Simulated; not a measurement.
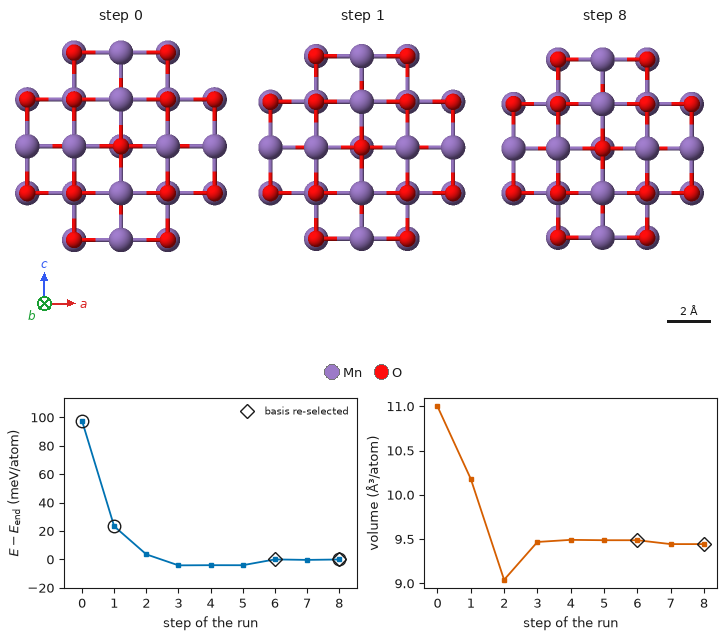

Frames of a relaxation of crystalline MnO (set up in Fm-3m), marked on the history of the run. The picture is a ball-and-stick view of the conventional cell (4 times the calculation's cell), seen along the b axis. Lengths and directions refer to the drawn axes.

The run lets cell and atoms move.

All numbers below come from an electronic-structure code, Kohn-Sham DFT of a periodic cell, LDA, built-in PAW.

Input file:
```yaml
crystal:
  lattice:
    - [0.0, 2.2239077028, 2.2239077028]
    - [2.2239077028, 0.0, 2.2239077028]
    - [2.2239077028, 2.2239077028, 0.0]
  atoms:
    - { symbol: Mn, position: [0.0, 0.0, 0.0], spin: 4.0 }
    - { symbol: O, position: [0.5, 0.5, 0.5] }
hamiltonian:
  xc: lda
  pseudopotentials: { kind: paw }
magnetization:
  spin_polarized: true
kpoints:
  mp_grid: { grid: [10, 10, 10] }
scf:
  occupations: { method: fermi_dirac, width: 0.05 }
output:
  forces: true
  stress: true
  write_density: true
  write_potential: true
  elf: true
  volumetric_format: npy
relax:
  f_tol: 0.01
  max_steps: 40
  cell: { stress_tol: 0.05 }
```

Launched with:
```bash
dft run input.yaml --threads 2 --pin off --max-ram 5632MiB --backend cpu --events-out ev --progress --plain --runs-dir out
```

### Describe the path.

After 6 accepted moves (8 points after the start) the energy has fallen by 97.6 meV per atom. All forces vanish by symmetry, so only the cell relaxes. Pressure: −16.53 GPa at the start and 0.01 GPa at the end. At 2 points the geometry stayed and the basis and grid were re-selected for the new cell (energy shift of 4.1 meV per atom at most each time). No atom moves by more than 0.005 Å relative to the cell. Cell: a = b = c 4.448 → 4.228 Å (−5.0 %). Volume −14.1 %. Near-neighbour distances that change, for instance: Mn–O 2.224 → 2.114 Å. The space group stays Fm-3m (No. 225). Cost: 9.4 s on 2 threads of Arm Neoverse V2, with other jobs on the host, peak memory 0.31 GiB. Energy changes below include the shifts from bases selected anew. From step 0 to 1: volume −7.4 %, energy −74.2 meV per atom. From step 1 to 8: volume −7.2 %, energy −23.4 meV per atom.
